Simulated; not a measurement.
System: a slab cut from Zr₂Au (slab content Zr₄Au₂), space group I4/mmm (No. 139).

The given structure:
```
CELL_PARAMETERS angstrom
-1.65430 1.65430 5.84240
1.65430 -1.65430 5.84240
1.65430 1.65430 -5.84240
ATOMIC_POSITIONS crystal
Zr 0.33959 0.33959 0.00000
Zr 0.66041 0.66041 0.00000
Au 0.00000 0.00000 0.00000
```

One of the inputs:
```
crystal:
  lattice:
    - [3.3085393866, 0.0, 0.0]
    - [0.0, 3.3085393866, 0.0]
    - [0.0, 0.0, 24.5911301015]
  atoms:
    - { symbol: Zr, position: [0.0, 0.0, 0.3049880168] }
    - { symbol: Au, position: [0.5, 0.5, 0.3812084749] }
    - { symbol: Zr, position: [0.0, 0.0, 0.457428933] }
    - { symbol: Zr, position: [0.5, 0.5, 0.542571067] }
    - { symbol: Au, position: [0.0, 0.0, 0.6187915251] }
    - { symbol: Zr, position: [0.5, 0.5, 0.6950119832] }
basis:
  ecutwfc: 420
kpoints:
  mp_grid: { grid: [10, 10, 1] }
hamiltonian:
  xc: pbe
scf:
  occupations: { method: gaussian, width: 0.1 }
output:
  forces: true
  eigenvalues: true
  write_density: true
  write_potential: true
  elf: true
  volumetric_format: npy
relax:
  adjacent_minimum: "off"
  f_tol: 0.02
  max_steps: 60
efield:
  axis: 3
  dipole_correction: true
  ramp_width: 0.04
```

Launched with:
```bash
dft run input.yaml --threads 2 --pin off --max-ram 5632MiB --backend cpu --events-out ev --progress --plain --runs-dir out
```

How it was computed, with an electronic-structure code: spacing and rumpling of the atomic planes of a slab cut from the relaxed bulk cell along the Miller plane (conventional indices), bottom to top, after all atoms relax, plane waves with PAW datasets, Γ-centred k mesh. Level: PBE, no spin polarisation.

- space group in which the indices count: 139
- Miller index h: 0
- Miller index k: 0
- Miller index l: 1
- top plane: Zr
- bottom plane: Zr
- planes: 6
- surface cell: (1, 1)
- slab thickness as cut: 9.59 Å
- vacuum: 15 Å
- surface area: 10.95 Å²
- surface a: 3.309 Å
- surface b: 3.309 Å
- surface angle: 90 °
- slab atoms: 6
- wave cutoff: 420 eV
- k mesh: 10×10×1
- occupations: Gaussian
- smearing width: 0.1 eV
- boundary: dipole corrected

Predict the spacing change of each pair of planes. The cases: 1–2; 2–3; 3–4; 4–5; 5–6.

The least value, −0.043 Å, is that of 2–3 and 4–5, and the largest, −0.003 Å, that of 3–4.

| pair of planes | spacing change (Å) | spacing to next (Å) | content of the two planes |
| --- | --- | --- | --- |
| 1–2 | −0.036 | 1.839 | Zr and Au |
| 2–3 | −0.043 | 1.831 | Au and Zr |
| 3–4 | −0.003 | 2.091 | Zr and Zr |
| 4–5 | −0.043 | 1.831 | Zr and Au |
| 5–6 | −0.036 | 1.839 | Au and Zr |

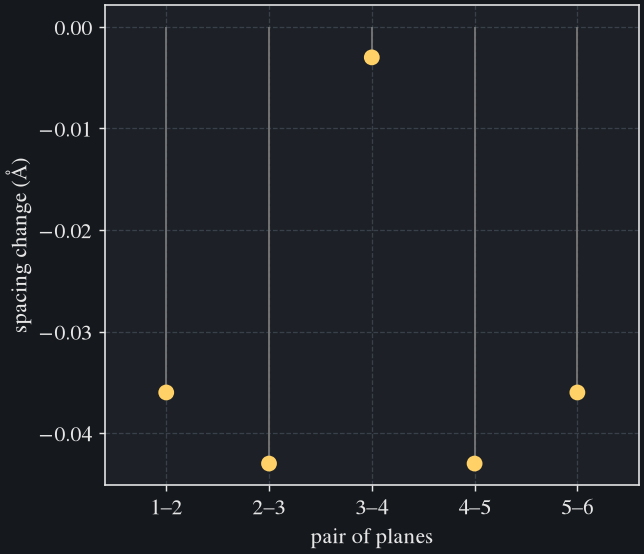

Note: k mesh lowers the symmetry in the bulk run; no spin-orbit coupling, which matters for these elements; xc potential rough in thin density.

Wall time of the runs: PBE single point (2 runs, 3 to 6 atoms), 5 to 14 s each; PBE relaxation (6 atoms), 53 s; PBE cell relaxation (3 atoms), 95 s. They ran on 2 threads of Arm Neoverse V2. The times give a sense of scale, and aren't a controlled comparison. The hosts were shared, so the times are rough. The program was a development build.
